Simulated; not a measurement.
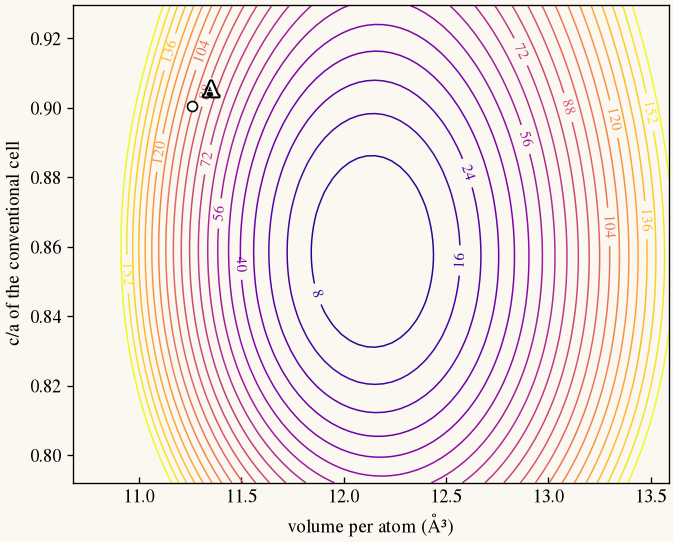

BW₂ (I4/mcm, No. 140; 6 atoms in the cell). 
- The energy is mapped over volume and the cell's shape.
- The first coordinate is: volume per atom; the second: c/a of the conventional cell.
- Nothing is relaxed (fractional coordinates fixed).
- The grid has 11 × 11 points.
- Points are written as (first, second).
- Energies are in meV/atom, from the lowest grid point.
- Method: DFT PBEsol, scalar-relativistic, plane waves, PAW. Settings: cutoff 520 eV, k-mesh 12×12×12, gaussian smearing 0.15 eV, no spin polarisation.

Drawn: contour lines labelled in meV/atom (none above 160), the point A. Between grid points the surface is interpolated.

Is A at rest? If not, where is it pushed?

Answer. A, at (11.260 Å³, 0.900), is not a stationary point. The computed force is 191 meV/atom for each Å³ towards larger values of volume per atom and 900 meV/atom for each unit towards smaller values of c/a of the conventional cell.

The run behind this (6 atoms in its input) took 13 min of wall time on 4 threads of Arm Neoverse V2. The command was `dft run input.yaml --threads 4 --pin off --max-ram 8192MiB --backend cpu --events-out ev --progress --plain --runs-dir out`. The host was shared, so the time is rough. The program was a development build.
